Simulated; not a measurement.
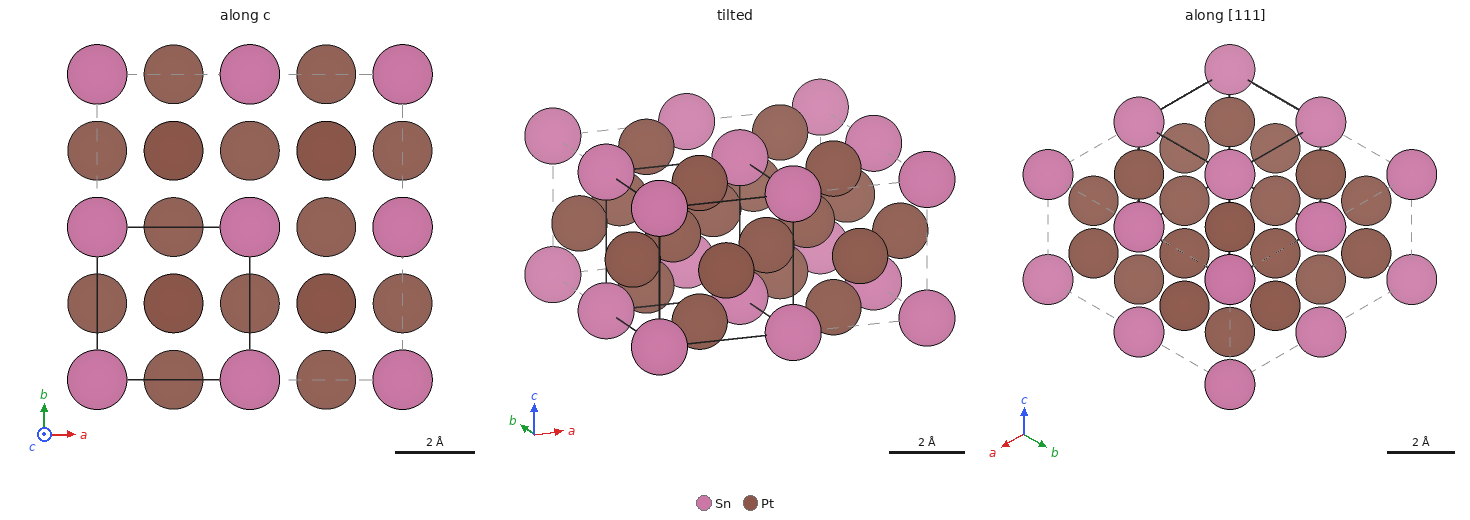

View along the c axis, slightly off an axis and along [111], drawn as a spheres-only model. The conventional unit cell (solid box) is repeated to 2×2×1 cells.

Explain the picture.

The solid is SnPt₃. It belongs to space group Pm-3m (No. 221) and has a primitive cubic lattice. Among the common structure types it is Cu₃Au (L1₂) type. With Z = 1, the cell contains 1 Sn, 3 Pt. The coordination shell of Sn holds twelve Pt in a cuboctahedral arrangement at about 2.7 Å. Pt is coordinated by eight Pt and four Sn in a cuboctahedral arrangement (about 2.7 Å to Pt, 2.7 Å to Sn).

Origin of the cell: a structure as deposited in the Crystallography Open Database. The cell was then strained or its atoms displaced on purpose. The program was used for an electronic-structure calculation on it.

Time and hardware: a run of the LDA phonon calculation behind this took 10 min of wall time on one thread of Arm Neoverse V1, with a peak memory of 2.1 GiB. The host was shared, so the time is rough. The program was a development build.
